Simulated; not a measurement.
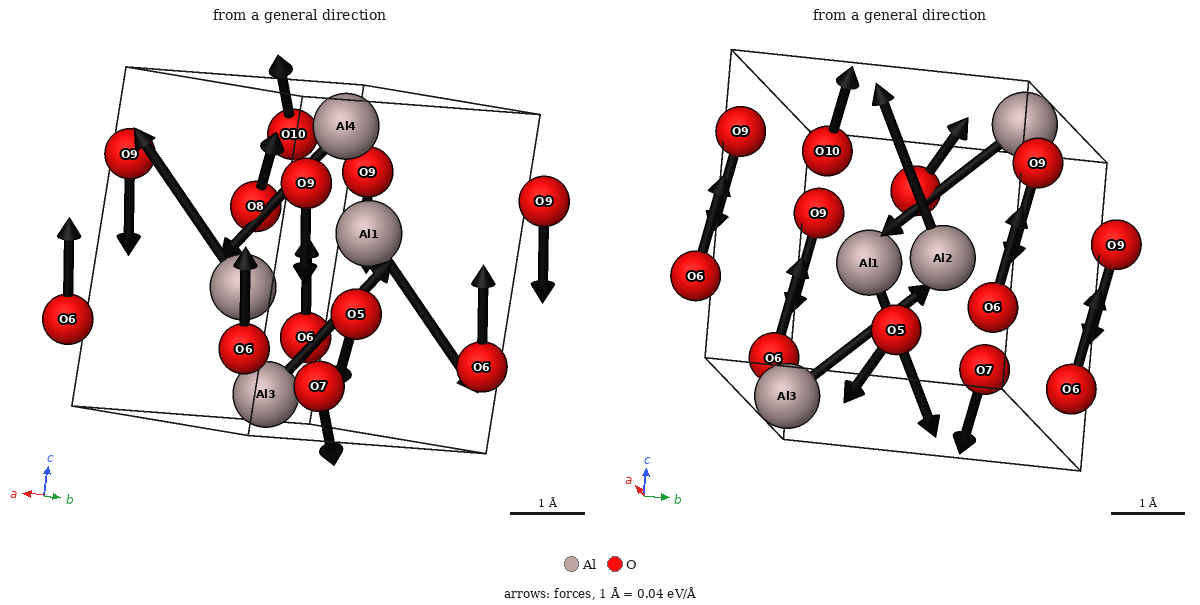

Figure: spheres-only view from two general directions. The frame is the simulation cell; atoms at its boundary are shown with their periodic copies. The arrows are the computed forces on the atoms.

System: Al$_{2}$O$_{3}$. Computational set-up: unnamed code, DFT LDA, scalar-relativistic, plane waves, PAW, a 420 eV plane-wave basis, a 6×6×6 mesh of k-points, Gaussian smearing of 0.05 eV, no spin polarisation.

Question: Do the forces show a relaxed structure?

Answer: No. The atoms still feel forces of up to about 0.089 eV/Å, above a usual threshold of 0.01 to 0.03 eV/Å.

The structure was taken from a structure listed in the Materials Project. The cell was then strained or its atoms displaced on purpose. It was run through an electronic-structure code as a DFT input.

Run time: the LDA single point behind this (10 atoms in its input) needed 10 s of wall time on 2 threads of virtual AMD Turin (Zen 5), with a peak memory of 0.61 GiB. The host was shared with other jobs. The program was a development build.
